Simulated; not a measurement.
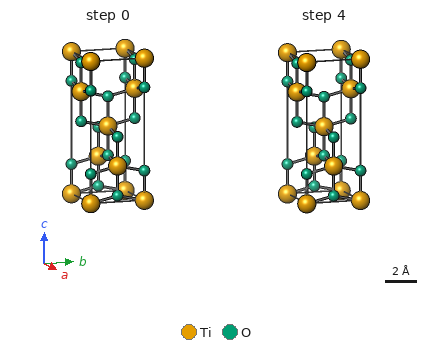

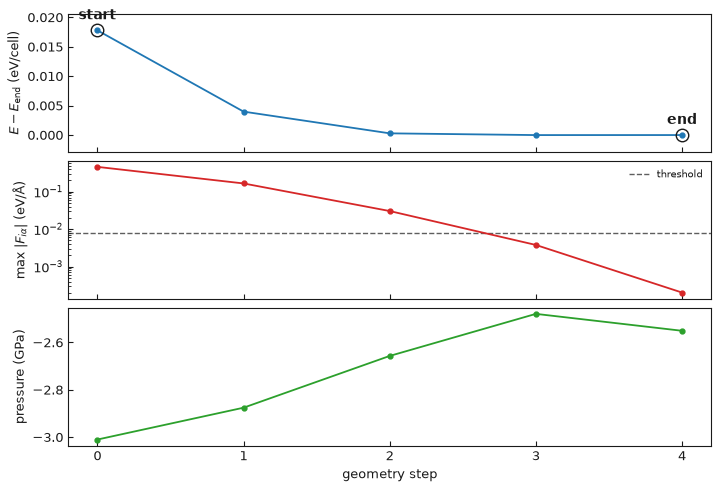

First and last geometry of a relaxation of a crystal of TiO2 (set up in Imma), with the history of the run. A ball-and-stick model of the cell of the calculation, seen slightly off an axis.

Case: uniaxial strain along a of +3.0 %; b, c and atoms relaxed.

Computed with an electronic-structure code, DFT r2SCAN+U, scalar-relativistic, plane waves, PAW. Set-up: plane-wave cutoff 500 eV; k-point mesh 6 × 6 × 4; occupations gaussian; smearing width 0.02 eV; U Ti 4.0 eV; no spin polarisation; cell relaxed at fixed a, angles; force threshold 0.008 eV/Å; at most 40 steps.

Question: Read the history and describe the run.

Answer: The run was cut off at its time limit before it had confirmed the relaxation, so the last structure need not be the relaxed one. The largest moves relative to the cell, 0.014 Å, are those of Ti atoms. By element the largest moves are Ti 0.014 Å, O 0.009 Å. Cell: a unchanged at 3.910 Å, b 3.768 → 3.777 Å (+0.2 %), c 9.590 → 9.533 Å (−0.6 %). Volume −0.4 %. Some distances before and after: Ti–Ti 3.071 → 3.040 Å, O–Ti 1.969 → 1.948 Å, Ti–Ti 3.072 → 3.085 Å, O–Ti 2.002 → 2.013 Å. The space group stays Imma (No. 74). The energy falls by 17.8 meV per cell of the calculation in 4 geometry steps. The largest force component goes from 0.46 to 0.0002 eV/Å. The pressure goes from −3.01 to −2.55 GPa. Cost: 4.5 min on 1 thread of Intel(R) Xeon(R) Platinum 8375C CPU @ 2.90GHz (Ice Lake), with other jobs on the host, peak memory 1.3 GiB.

| step | E − E(0), meV/atom | largest force component, eV/Å | pressure, GPa | volume, Å³/atom |
| --- | --- | --- | --- | --- |
| 0 | 0.00 | 0.4615 | -3.01 | 11.775 |
| 1 | -1.15 | 0.1666 | -2.88 | 11.750 |
| 2 | -1.46 | 0.0305 | -2.66 | 11.736 |
| 3 | -1.48 | 0.0038 | -2.48 | 11.730 |
| 4 | -1.48 | 0.0002 | -2.55 | 11.734 |
